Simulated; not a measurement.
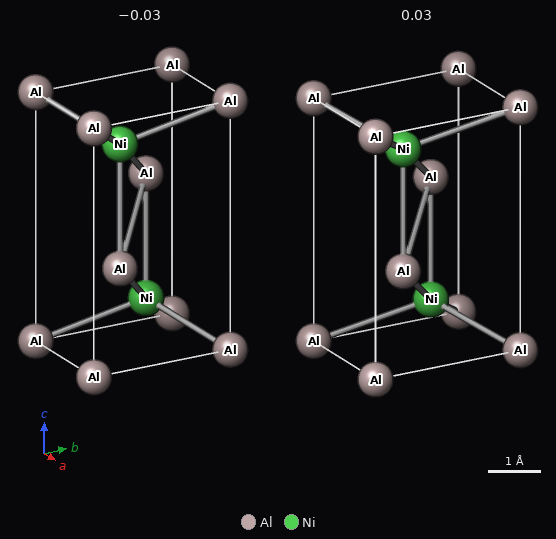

Solid Al3Ni2 (set up in P-3m1), under biaxial strain in the a–b plane (c and atoms relaxed), with energies (extrapolated to zero smearing) counted from the relaxed crystal, which is the row at zero. The picture shows the first and the last member. Style: ball-and-stick. Shown: the cell of the calculation, slightly off an axis.

Computed with an electronic-structure code: DFT r2SCAN, scalar-relativistic, plane waves, PAW. (plane-wave cutoff 500 eV; k-point mesh 12 × 12 × 8; occupations gaussian; smearing width 0.1 eV; no spin polarisation; force threshold 0.008 eV/Å)

```csv
strain,energy (meV/atom),a (Å),c (Å)
−0.03,27.42,3.887,4.932
−0.02,12.09,3.927,4.904
−0.01,?,?,?
0.0,0.00,4.007,4.862
0.01,2.82,4.047,4.844
0.02,11.05,4.087,4.828
0.03,24.27,4.127,4.814
```

**Estimate the missing row from the others, and compare with the calculation.**

A parabola through three neighbouring rows (−0.03, −0.02, 0.0) gives, with Lagrange weights, (−0.3333)(27.42) + (1.0000)(12.09) + (0.3333)(0.00) = 2.95 meV/atom. The calculation gives 3.00 meV/atom (a = 3.967 Å, c = 4.881 Å). The estimate is 0.05 meV/atom too low. From the first member to the last: Al–Ni 2.458 → 2.584 Å, Al–Ni 2.360 → 2.482 Å, Al–Al 2.680 → 2.775 Å.

The whole series:

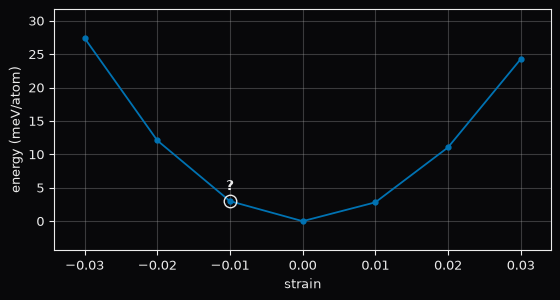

Whether another phase lies lower wasn't checked.

Limits of the set-up: an element that often carries a moment was run without spin polarisation.

Wall-clock times with 5 atoms in the input, where recorded: r2SCAN single point, 47 s on one thread of Arm Neoverse V1; r2SCAN cell relaxation (6 runs), 71 s to 2.5 min each on one thread of virtual AMD Turin (Zen 5). The times give a sense of scale, and aren't a controlled comparison. The hosts were shared, so the times are rough. The program was a development build.
